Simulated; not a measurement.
```yaml
crystal:
  lattice:
    - [12.81994, 0.00000, 0.05086]
    - [0.00000, 4.86640, 0.00000]
    - [-1.34433, 0.00000, 5.36931]
  atoms:
    - { symbol: Ta, position: [0.14027, 0.24630, 0.76534] }
    - { symbol: Ta, position: [0.64027, 0.74630, 0.76534] }
    - { symbol: Ta, position: [0.35973, 0.74630, 0.73466] }
    - { symbol: Ta, position: [0.85973, 0.24630, 0.73466] }
    - { symbol: Ta, position: [0.35973, 0.25370, 0.23466] }
    - { symbol: Ta, position: [0.85973, 0.75370, 0.23466] }
    - { symbol: Ta, position: [0.14027, 0.75370, 0.26534] }
    - { symbol: Ta, position: [0.64027, 0.25370, 0.26534] }
    - { symbol: O, position: [0.00000, 0.10327, 0.75000] }
    - { symbol: O, position: [0.50000, 0.60327, 0.75000] }
    - { symbol: O, position: [0.00000, 0.89673, 0.25000] }
    - { symbol: O, position: [0.50000, 0.39673, 0.25000] }
    - { symbol: O, position: [0.38972, 0.05465, 0.52498] }
    - { symbol: O, position: [0.88972, 0.55465, 0.52498] }
    - { symbol: O, position: [0.11028, 0.55465, 0.97502] }
    - { symbol: O, position: [0.61028, 0.05465, 0.97502] }
    - { symbol: O, position: [0.11028, 0.44535, 0.47502] }
    - { symbol: O, position: [0.61028, 0.94535, 0.47502] }
    - { symbol: O, position: [0.38972, 0.94535, 0.02498] }
    - { symbol: O, position: [0.88972, 0.44535, 0.02498] }
    - { symbol: O, position: [0.29506, 0.42923, 0.87229] }
    - { symbol: O, position: [0.79506, 0.92923, 0.87229] }
    - { symbol: O, position: [0.20494, 0.92923, 0.62771] }
    - { symbol: O, position: [0.70494, 0.42923, 0.62771] }
    - { symbol: O, position: [0.20494, 0.07077, 0.12771] }
    - { symbol: O, position: [0.70494, 0.57077, 0.12771] }
    - { symbol: O, position: [0.29506, 0.57077, 0.37229] }
    - { symbol: O, position: [0.79506, 0.07077, 0.37229] }
```

Space group C2/c.

Method: DFT, PAW plane waves, r2SCAN.

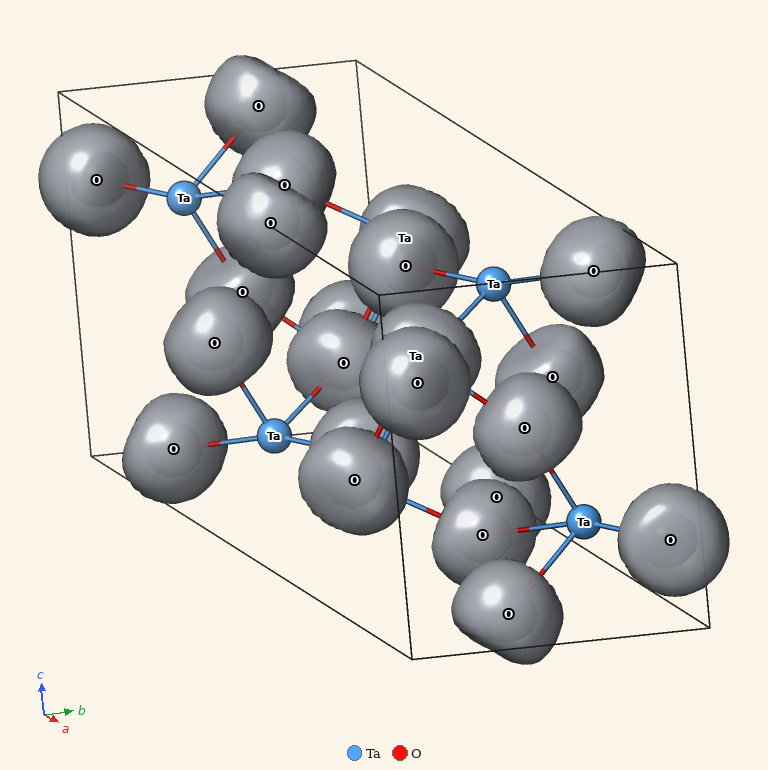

Ta2O5. Isosurface of the electron localisation function at 0.75 (grey), seen slightly off an axis. Only the valence region is drawn (cores and ρ < 0.01 e/Å³ removed). Sticks mark near contacts.

**What do the ELF domains correspond to?**

At this value the surface marks out 20 regions wrapped around O (the valence shell of each), counted in one cell of 28 atoms. Any copies at cell faces, edges or corners count once.

Values along some short contacts:
Ta–O (1.84 Å): the ELF peaks at about 0.80 in the valence shell of O, 0.6 Å from its nucleus, and drops to about 0.25 between the two atoms (no shared electron pair shows on this line). Ta–O (1.91 Å): the ELF peaks at about 0.80 in the valence shell of O, 0.6 Å from its nucleus, and drops to about 0.25 between the two atoms; no localised pair shows between them.

The run behind this (14 atoms in its input) needed 5.1 min of wall time on 2 threads of Arm Neoverse V1. The command was `dft run input.yaml --threads 2 --pin off --max-ram 3584MiB --backend cpu --events-out ev --progress --plain --runs-dir out`. The host was shared, so the time is rough. The program was a development build.
